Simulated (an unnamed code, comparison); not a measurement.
System: ZrIrSi (orthorhombic Co2Si-type), space group Pnma (No. 62).

Computed with the unnamed code: density functional and related methods for the ideal system with static nuclei, beside a published experiment.

```tsv
setting	value
method	PBE
wave cutoff	420 eV
k mesh	6x10x6
```

The measurement: powder X-ray diffraction; bulk crystal.

Predict the comparison of calculated and measured values of the lattice constant. The cases: a; b; c.

The mean deviation, computed less measured, is 0.027 Å and the mean absolute deviation 0.027 Å; every computed value is too high. The largest miss is that of b: 3.978 computed against 3.942 Å measured. The values, computed (measured): a 6.578 (6.557); b 3.978 (3.942); c 7.436 (7.413).

```json
{"value": "a", "computed lattice constant (Å)": "6.578", "measured": "6.557"}
{"value": "b", "computed lattice constant (Å)": "3.978", "measured": "3.942"}
{"value": "c", "computed lattice constant (Å)": "7.436", "measured": "7.413"}
```

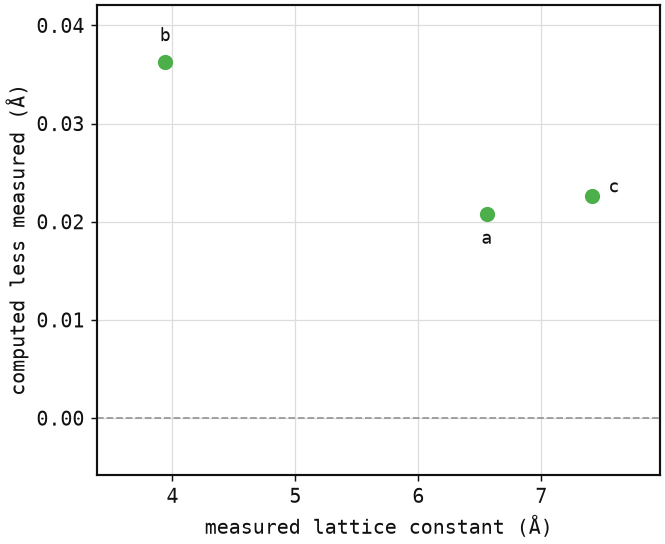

The deviations are plotted against the measured values.

Keep in mind: about the measurement of a: polycrystalline sample; measurement temperature not stated; same cell length in the same Pnma setting; measured presumably near room temperature, computed with static nuclei; about the measurement of b: polycrystalline sample; measurement temperature not stated; same cell length in the same Pnma setting; measured presumably near room temperature, computed with static nuclei; about the measurement of c: polycrystalline sample; measurement temperature not stated; same cell length in the same Pnma setting; measured presumably near room temperature, computed with static nuclei.

Notes kept with the whole set of runs made for this paper; some concern runs or levels that aren't shown here:
- Cells, moduli and phonons were computed without spin-orbit coupling.

Cost: 6 of the runs behind this (unnamed code; inputs of 12 atoms) took 1.8 to 84 s of wall time each (median 47 s), on 4 threads of AMD EPYC 9R45 (Zen 5). For example: PBE single point, 1.8 s; PBE cell relaxation, 44 s; PBE+D3(BJ) cell relaxation, 56 s. Launch command: `dft run input.yaml --threads 4 --pin off --max-ram 10240MiB --backend cpu --events-out ev --progress --plain --runs-dir out`. Each time covers all that its run computed. The hosts were shared, and the unnamed code was a development build.
